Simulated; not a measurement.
System: WN₂, space group P-6m2 (No. 187).

Input of the run:
```
crystal:
  lattice:
    - [2.9253190162, 2.9e-09, 0.0]
    - [-1.4626595106, 2.5334005808, 0.0]
    - [0.0, 0.0, 3.9126082861]
  atoms:
    - { symbol: W, position: [0.6666666667, 0.3333333333, 0.5] }
    - { symbol: "N", position: [0.0, 0.0, 0.8182495062] }
    - { symbol: "N", position: [0.0, 0.0, 0.1817504938] }
basis:
  ecutwfc: 420
kpoints:
  mp_grid: { grid: [12, 12, 8] }
hamiltonian:
  xc: pbe
scf:
  occupations: { method: fixed }
output:
  forces: true
  stress: true
  eigenvalues: true
  polarization: {}
elastic:
  mode: relaxed_ion
  stencil: two_point
```

Command:
```bash
dft run input.yaml --threads 1 --pin off --max-ram 2560MiB --backend cpu --events-out ev --progress --plain --runs-dir out
```

Method: proper piezoelectric stress tensor of an insulator from Berry phases at small strains, Voigt columns xx yy zz yz xz xy, Cartesian axes of the cell vectors; plane waves with PAW datasets, Γ-centred k mesh. Level: PBE, no spin polarisation.

wave cutoff 420 eV; k mesh 12×12×8; occupations fixed; pressure 0 GPa; ions relaxed; strain amplitude 0.002.

Predict the piezoelectric tensor e in Voigt notation.

The largest components, equal in size at 0.621 C/m², are e16, e21 and e22. Three components exceed 1 % of the largest: e16 = 0.621, e21 = 0.621, e22 = −0.621 C/m².

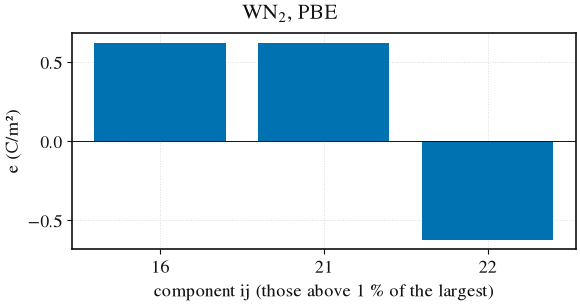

Cost: a run of the PBE elastic-constant calculation behind this (3 atoms in its input) took 10 min on one thread of Intel Xeon at 2.5 GHz (Skylake/Cascade Lake), with a peak memory of 0.56 GiB. The host was shared with other jobs. The program was a development build.
